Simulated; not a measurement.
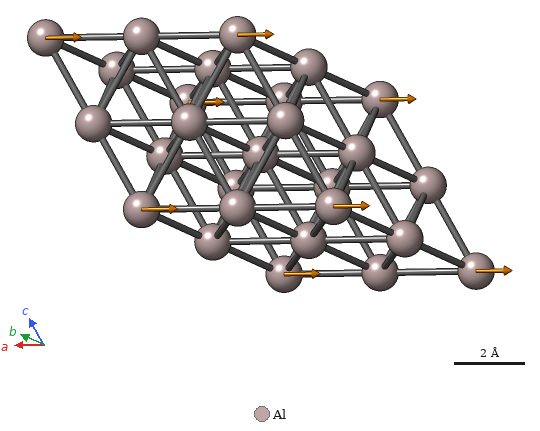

Solid Al (Fm-3m): Al1 (one in each cell of 8 atoms) is moved towards the nearest copy of atom 2 (Al) at 2.862 Å, all else fixed. The picture shows the reference cell. The orange arrows give the direction of positive displacement. Style: ball-and-stick. Shown: the cell of the calculation, from a free direction.

Method: DFT PBE+D3(BJ), scalar-relativistic, plane waves, PAW. (plane-wave cutoff 420 eV; k-point mesh 10 × 10 × 10; occupations gaussian; smearing width 0.15 eV; no spin polarisation). Energies (free energies at the smearing named) are counted from the cell as listed in its source, which wasn't relaxed.

Input
```yaml
crystal:
  lattice:
    - [-4.04796, 4.04796, 0.0]
    - [-4.04796, 0.0, 4.04796]
    - [0.0, 4.04796, 4.04796]
  atoms:
    - { symbol: Al, position: [0.0, 0.0, 0.0] }
    - { symbol: Al, position: [0.5, 0.0, 0.0] }
    - { symbol: Al, position: [0.0, 0.5, 0.0] }
    - { symbol: Al, position: [0.0, 0.0, 0.5] }
    - { symbol: Al, position: [0.5, 0.5, 0.0] }
    - { symbol: Al, position: [0.5, 0.0, 0.5] }
    - { symbol: Al, position: [0.0, 0.5, 0.5] }
    - { symbol: Al, position: [0.5, 0.5, 0.5] }
basis:
  ecutwfc: 420
kpoints:
  mp_grid: { grid: [10, 10, 10] }
hamiltonian:
  xc: pbe
  dispersion: d3bj
scf:
  occupations: { method: gaussian, width: 0.15 }
output:
  forces: true
  stress: true
  eigenvalues: true
  write_density: true
  write_potential: true
  elf: true
  volumetric_format: npy
```

Launched with:
```bash
dft run input.yaml --threads 2 --pin off --max-ram 5120MiB --backend cpu --events-out ev --progress --plain --runs-dir out
```

Predict the energy profile (the displacement: −0.1000, −0.0667, −0.0333, 0.0000, 0.0167, 0.0333, 0.0500, 0.0667, 0.0833, 0.1000 Å).

| displacement (Å) | ΔE (meV/cell) |
| --- | --- |
| −0.1000 | 22.1 |
| −0.0667 | 9.8 |
| −0.0333 | 2.4 |
| 0.0000 | 0.0 |
| 0.0167 | 0.6 |
| 0.0333 | 2.4 |
| 0.0500 | 5.5 |
| 0.0667 | 9.8 |
| 0.0833 | 15.3 |
| 0.1000 | 22.1 |

Points that are alike by symmetry were computed once.

The lowest computed point lies at the displacement 0.00 Å (0.0 meV/cell). The curvature at zero is about 4.4 eV/Å². The well is symmetric. At the highest point the shortest interatomic distance is 2.76 Å, against 2.86 Å in the reference. The distortion takes the space group from Fm-3m to Imm2.

Cost: 7 of the runs behind this (PBE+D3(BJ) single point; inputs of 8 atoms) took 3.9 to 19 s of wall time each (median 14 s), on 2 threads of Intel Xeon Platinum 8259CL (Skylake/Cascade Lake). The hosts were shared with other jobs. The program was a development build.
